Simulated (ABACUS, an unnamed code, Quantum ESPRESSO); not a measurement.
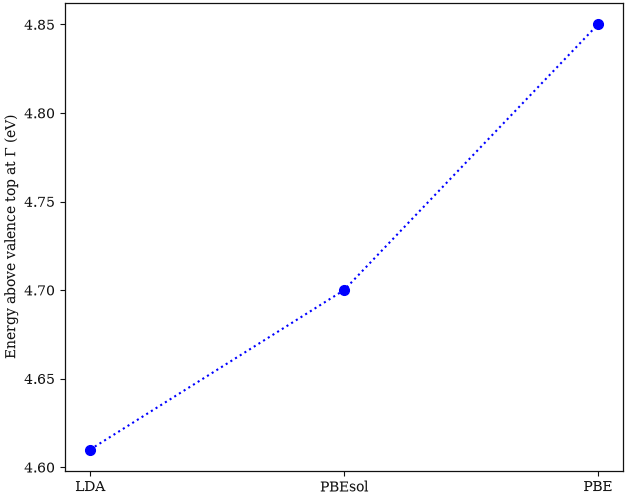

Lowest conduction level at Γ, counted from the valence-band top at Γ, by several methods on one cell of BaBrF, space group P4/nmm (No. 129), 6 atoms in the cell; a = 4.478 Å, c = 7.391 Å (tetragonal axes). All runs are without spin-orbit coupling and carry no moments.

```csv
method,program,Γ (eV)
LDA,Quantum ESPRESSO,4.61
PBEsol,unnamed-code LAPW,4.70
PBE,unnamed code,4.85
```

Q: What does r2SCAN give? It was run as: r2SCAN, SG15 ONCV 1.2 PBE, 4×4×3 k mesh, 1320 eV cutoff, Fermi-Dirac smearing of 0.05 eV (ABACUS 3.10.1).

A: A meta-GGA of this kind opens the gap over the LDA and GGA values shown, the highest of which is 4.85 eV (PBE) at Γ. r2SCAN gives 5.34 eV at Γ, which is +0.49 eV from PBE at Γ.

Q: How do the methods rank at Γ?

A: From low to high: LDA 4.61, PBEsol 4.70, PBE 4.85, r2SCAN 5.34 eV. Too close to rank are LDA against PBEsol (different programs, potentials and cutoffs).

Settings. LDA: GBRV 1.5 LDA, 6×6×4 k mesh, 612 eV cutoff, Fermi-Dirac smearing of 0.05 eV (Quantum ESPRESSO 7.5). PBEsol: all-electron LAPW, 6×6×4 k mesh, Fermi-Dirac smearing of 0.05 eV (unnamed code). PBE: unnamed-code PAW, 5×5×3 k mesh, 420 eV cutoff, Fermi-Dirac smearing of 0.05 eV (unnamed code).

The runs come from different programs and meshes, which adds differences of its own. Spin-orbit coupling is left out, which matters for Br. LDA, GGA and most meta-GGA functionals understate gaps. r2SCAN: the potentials were made for another functional.

Wall times with 6 atoms in the input: PBE single point in the unnamed code, 3.5 s on one thread; PBEsol single point in the unnamed code, 20 s on 4 threads. The hosts were shared, so the times are rough. The unnamed code was a development build.
